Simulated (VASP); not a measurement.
```xyz
3
Lattice="2.9164 0.0000 0.0000 -1.4582 2.5257 0.0000 0.0000 0.0000 3.9011" Properties=species:S:1:pos:R:3 pbc="T T T"
W     1.4582    0.8419    1.9506
N     0.0000    0.0000    0.7090
N     0.0000    0.0000    3.1921
```

Space group P-6m2; a structure from a database of computed crystals, not necessarily the ambient phase.

The calculation used Kohn-Sham DFT of a periodic cell, PBE, VASP PAW PBE potentials, gw, light in VASP.

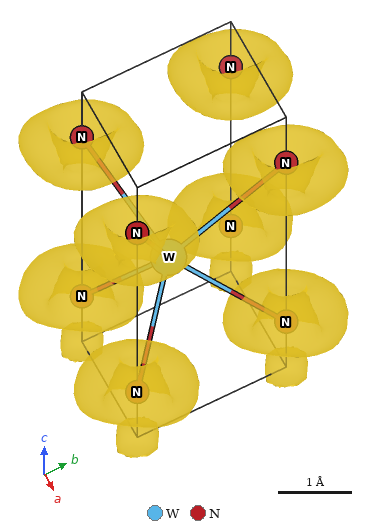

WN2. Isosurface of the electron localisation function at 0.75 (yellow), seen at an oblique angle. Only the valence region is drawn (cores and ρ < 0.01 e/Å³ removed). Sticks mark near contacts.

Core electrons are frozen (PAW), and the valence fields are smoothed inside the atomic spheres.

> Identify the bonds, lone pairs and shells in this picture.

At this value the surface marks out one region between bonded N–N atoms (shared pairs) and two regions wrapped around N (the valence shell of each), counted in one cell of 3 atoms. Any copies at cell faces, edges or corners count once. Along the contacts the grid gives the following. N–N (1.42 Å): the ELF peaks at about 0.85 between the atoms, as expected for a covalent bond. W–N (2.09 Å): the ELF peaks at about 0.85 in the valence shell of N, 0.6 Å from its nucleus, and is about 0.30 at the midpoint.

> Does the calculation give a band gap?

It is gapped, with a Kohn–Sham gap of 1.9 eV on the k-point mesh, an upper bound to the gap of this method.

Timing: the PBE single point behind this (3 atoms in its input) took 5.7 s (wall time) on one MPI rank of Intel Xeon 6975P-C (Granite Rapids). Launch command: `mpirun -np 1 vasp_std > vasp.out`. The host was shared, so the time is rough.
